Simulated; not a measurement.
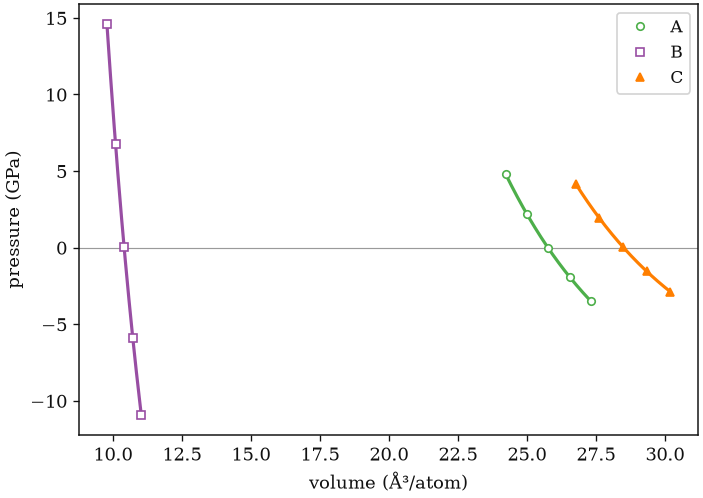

Plotted: pressure against volume, with one curve for each compound, for AlN, InAs and InP (all in space group P6_3mc (No. 186)). The labels are replaced by letters.

Computed with an electronic-structure code: third-order Birch-Murnaghan fit to density functional energies at scaled volumes of the given relaxed cell, shape and atoms relaxed at each volume (as far as symmetry leaves them free); energies count from the fitted minimum; plane waves with PAW datasets, Γ-centred k mesh. Level: r2SCAN, no spin polarisation.

- wave cutoff: 500 eV
- occupations: Gaussian

**Which letter stands for which compound?**

A: InP; B: AlN; C: InAs.

Note: a crossing between the sampled k points may be missed (InAs); the gap is small or closes, and spin-orbit coupling could change it (InAs); narrow smearing for a metal (InAs).

Cost: 15 of the runs behind this (inputs of 4 atoms) took 23 s to 3.5 min of wall time each (median 72 s), on one thread of various AMD EPYC and Intel Xeon processors. The hosts were shared with other jobs. The program was a development build.
